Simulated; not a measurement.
**Band-structure calculation of CdSiP2 (part 2 of 2)**

The same run, continued: CdSiP2 (8 atoms in the cell); DFT, PBE0, plane waves, PAW, no spin polarisation; cutoff 420 eV, 4×4×4 k-mesh, fixed occupations. The structure derives from a Materials Project entry. The geometry comes from this level: r2SCAN.

**Output, continued**
```
  k-point 2: bands = ["-100.4733", "-100.4733", "-60.2059", "-60.2059", "-60.1666", "-60.1666", "-60.1666", "-60.1666", "-6.1900", "-6.1900", "-4.7803", "-4.7803", "-2.7127", "-2.7127", "-2.6786", "-2.6786", "-2.5560", "-2.5560", "-2.4685", "-2.4685", "-2.3905", "-2.3905", "-0.6297", "-0.6297", "1.6393", "1.6393", "2.9534", "2.9534", "4.7786", "4.7786", "5.7693", "5.7693", "6.2603", "6.2603", "10.1117", "10.1117", "11.2902", "11.2902", "12.0742", "12.0742"]
  k-point 12: bands = ["-100.4734", "-100.4734", "-60.2059", "-60.2059", "-60.1668", "-60.1668", "-60.1664", "-60.1664", "-6.3687", "-6.3687", "-4.6236", "-4.6236", "-2.8291", "-2.8291", "-2.5891", "-2.5891", "-2.5677", "-2.5677", "-2.4631", "-2.4631", "-2.3494", "-2.3494", "-0.4724", "-0.4724", "2.7349", "2.7349", "2.8111", "2.8111", "4.6849", "4.6849", "4.7099", "4.7099", "5.9286", "5.9286", "10.0672", "10.0672", "10.1701", "10.1701", "11.3919", "11.3919"]
```

**File rho_z.tsv**
```
# z_ang	rho[e/angstrom^3]
# format = dft-planar-average/11
# lattice	-2.846855189	2.846855189	5.242061834
# lattice	2.846855189	-2.846855189	5.242061834
# lattice	2.846855189	2.846855189	-5.242061834
# sites	8
# site	48	0.000000000	2.846855189	2.621030917
# site	48	0.000000000	0.000000000	0.000000000
# site	14	0.000000000	0.000000000	5.242061834
# site	14	2.846855189	0.000000000	2.621030917
# site	15	1.160611512	1.423427594	6.552577293
# site	15	1.423427594	-1.160611512	3.931546376
# site	15	1.686243677	1.423427594	1.310515459
# site	15	1.423427594	4.007466700	-1.310515459
0.000000	6.730052e-1
0.146883	6.575879e-1
0.293765	6.141835e-1
0.440648	5.504896e-1
0.587531	4.768661e-1
0.734413	4.036466e-1
0.881296	3.388592e-1
1.028178	2.870233e-1
1.175061	2.492360e-1
1.321944	2.242385e-1
1.468826	2.098278e-1
1.615709	2.040516e-1
1.762592	2.059492e-1
1.909474	2.158487e-1
2.056357	2.352701e-1
2.203240	2.664136e-1
2.350122	3.111826e-1
2.497005	3.698291e-1
2.643887	4.396296e-1
2.790770	5.142419e-1
2.937653	5.842562e-1
3.084535	6.389958e-1
3.231418	6.691046e-1
3.378301	6.691046e-1
3.525183	6.389958e-1
3.672066	5.842562e-1
3.818949	5.142419e-1
3.965831	4.396296e-1
4.112714	3.698291e-1
4.259596	3.111826e-1
4.406479	2.664136e-1
4.553362	2.352701e-1
4.700244	2.158487e-1
4.847127	2.059492e-1
4.994010	2.040516e-1
5.140892	2.098278e-1
5.287775	2.242385e-1
5.434658	2.492360e-1
5.581540	2.870233e-1
5.728423	3.388592e-1
5.875306	4.036466e-1
6.022188	4.768661e-1
6.169071	5.504896e-1
6.315953	6.141835e-1
6.462836	6.575879e-1
```

**File v_z.tsv**
```
# z_ang	v_es[eV]	v_tot[eV]
# format = dft-planar-average/11
# xc	pbe0
# density_cutoff_ev	1680
# datasets	Cd=:simpson_from_first_knot:soft:fock:shift=0	Si=:simpson_from_first_knot:soft:fock:shift=0	P=:simpson_from_first_knot:soft:fock:shift=0
# lattice	-2.846855189	2.846855189	5.242061834
# lattice	2.846855189	-2.846855189	5.242061834
# lattice	2.846855189	2.846855189	-5.242061834
# sites	8
# site	48	0.000000000	2.846855189	2.621030917
# site	48	0.000000000	0.000000000	0.000000000
# site	14	0.000000000	0.000000000	5.242061834
# site	14	2.846855189	0.000000000	2.621030917
# site	15	1.160611512	1.423427594	6.552577293
# site	15	1.423427594	-1.160611512	3.931546376
# site	15	1.686243677	1.423427594	1.310515459
# site	15	1.423427594	4.007466700	-1.310515459
0.000000	-2.784479e-1	-8.388826e0
0.146883	-1.276347e-1	-8.206092e0
0.293765	3.128071e-1	-7.684354e0
0.440648	1.007713e0	-6.882791e0
0.587531	1.903074e0	-5.864289e0
0.734413	2.931451e0	-4.698612e0
0.881296	4.018058e0	-3.474449e0
1.028178	5.083942e0	-2.288502e0
1.175061	6.049151e0	-1.225239e0
1.321944	6.839580e0	-3.543496e-1
1.468826	7.391541e0	2.580561e-1
1.615709	7.643159e0	5.390096e-1
1.762592	7.558197e0	4.440001e-1
1.909474	7.149365e0	-1.123913e-2
2.056357	6.470286e0	-7.618058e-1
2.203240	5.584067e0	-1.736873e0
2.350122	4.558584e0	-2.871034e0
2.497005	3.472361e0	-4.087676e0
2.643887	2.405174e0	-5.294766e0
2.790770	1.434324e0	-6.396666e0
2.937653	6.314384e-1	-7.314584e0
3.084535	5.807827e-2	-7.984212e0
3.231418	-2.405609e-1	-8.342680e0
3.378301	-2.405609e-1	-8.342680e0
3.525183	5.807827e-2	-7.984212e0
3.672066	6.314384e-1	-7.314584e0
3.818949	1.434324e0	-6.396666e0
3.965831	2.405174e0	-5.294766e0
4.112714	3.472361e0	-4.087676e0
4.259596	4.558584e0	-2.871034e0
4.406479	5.584067e0	-1.736873e0
4.553362	6.470286e0	-7.618058e-1
4.700244	7.149365e0	-1.123913e-2
4.847127	7.558197e0	4.440001e-1
4.994010	7.643159e0	5.390096e-1
5.140892	7.391541e0	2.580561e-1
5.287775	6.839580e0	-3.543496e-1
5.434658	6.049151e0	-1.225239e0
5.581540	5.083942e0	-2.288502e0
5.728423	4.018058e0	-3.474449e0
5.875306	2.931451e0	-4.698612e0
6.022188	1.903074e0	-5.864289e0
6.169071	1.007713e0	-6.882791e0
6.315953	3.128071e-1	-7.684354e0
6.462836	-1.276347e-1	-8.206092e0
```

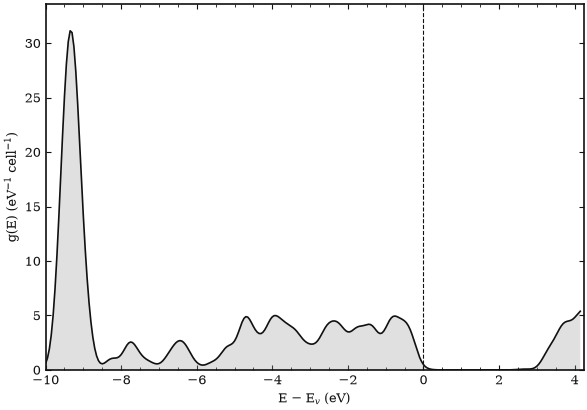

Figure 1. Density of states (the curve is built from the levels of the k mesh with Gaussians 0.4 eV wide, which also blur the band edges), with energies from the valence-band top. There is a gap of 2.67 eV on the k-point mesh. Small ripples come from the finite k-point mesh.

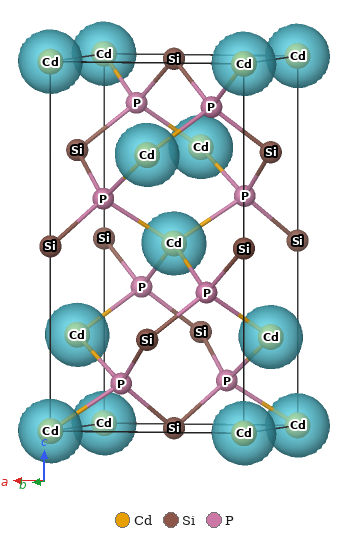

Figure 2. Isosurface of the valence charge density (pseudo) at 1 e/Å³ (cyan), seen at an oblique angle. Sticks mark near contacts. The outline is the cell set on symmetry axes. At this value the density breaks into separate islands; it holds about 45 % of the electrons treated as valence (semicore included). It is pinched off along the Si–P (2.26 Å) and Cd–P (2.57 Å) contacts. On the grid the lowest density along these lines, outside the cores, is 0.57 e/Å³ (Si–P, 2.26 Å) and 0.41 e/Å³ (Cd–P, 2.57 Å). The fields are those of the smooth PAW valence density.

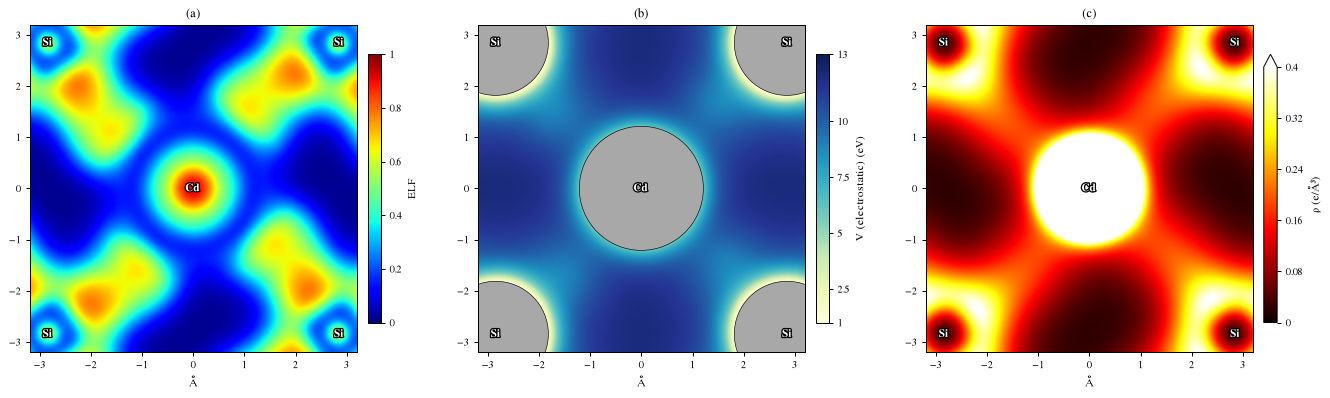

Figure 3. (a) electron localisation function; (b) electrostatic potential energy of an electron; (c) valence pseudo-density on the (001) plane of the conventional cell. Grey discs, where drawn, cover atomic cores. Atoms in the plane: Cd and Si. Away from the nuclei the density in this plane falls to 0.02 e/Å³ at its lowest. The strong features right at Cd lie inside the PAW spheres (semicore, d or f shells) and say nothing about bonding. Outside the cores the potential energy rises away from the atoms and is highest about 2.3 Å from the nearest atoms; outside the discs it spans about 11 eV, and its zero is arbitrary.

This output came from the following input.

**The input**
```yaml
crystal:
  lattice:
    - [-2.8468551885, 2.8468551885, 5.2420618343]
    - [2.8468551885, -2.8468551885, 5.2420618343]
    - [2.8468551885, 2.8468551885, -5.2420618343]
  atoms:
    - { symbol: Cd, position: [0.75, 0.25, 0.5] }
    - { symbol: Cd, position: [0.0, 0.0, 0.0] }
    - { symbol: Si, position: [0.5, 0.5, 0.0] }
    - { symbol: Si, position: [0.25, 0.75, 0.5] }
    - { symbol: P, position: [0.875, 0.8288409815, 0.4538409815] }
    - { symbol: P, position: [0.1711590185, 0.625, 0.0461590185] }
    - { symbol: P, position: [0.375, 0.4211590185, 0.5461590185] }
    - { symbol: P, position: [0.5788409815, 0.125, 0.9538409815] }
kpoints:
  mp_grid: { grid: [4, 4, 4] }
  band_path:
    path:
      - [0.0, 0.0, 0.0]
      - [0.0, 0.0, 0.5]
      - [0.25, 0.25, 0.25]
      - [0.0, 0.5, 0.0]
      - [0.5, 0.5, -0.5]
      - [0.3237337772, 0.6762662228, -0.3237337772]
      - [-0.3237337772, 0.3237337772, 0.3237337772]
      - [-0.1474675544, 0.1474675544, 0.5]
      - [0.5, 0.5, -0.1474675544]
    npoints: 1
hamiltonian:
  xc: pbe0
scf:
  occupations: { method: fixed }
  n_extra_bands: 6
output:
  forces: true
  stress: true
  eigenvalues: true
  write_density: true
  write_potential: true
  elf: true
  volumetric_format: npy
```

Command:
```bash
dft run input.yaml --threads 4 --pin off --max-ram 5529MiB --backend cpu --events-out ev --progress --plain --runs-dir out
```

**Key numbers**

- outcome: converged
- space group (tolerance 0.01 Å): I-42d (122)
- electrons treated: 68
- free energy: −20815.2899 eV
- Fermi energy: 6.754 eV
- gap on the k-point mesh: 2.67 eV
- pressure: −0.20 GPa
- largest force (length of the vector): 0.032 eV/Å
- hardware: 4 threads of AMD EPYC (Zen 3), 32 GiB of memory available, shared host
- wall time: 4.9 min (CPU time 17 min)
- peak memory: 2.9 GiB

**Notes**

Warnings of the run: the exchange loop's threshold is looser than advised for the stress; the SCF threshold is looser than advised for the printed stress.
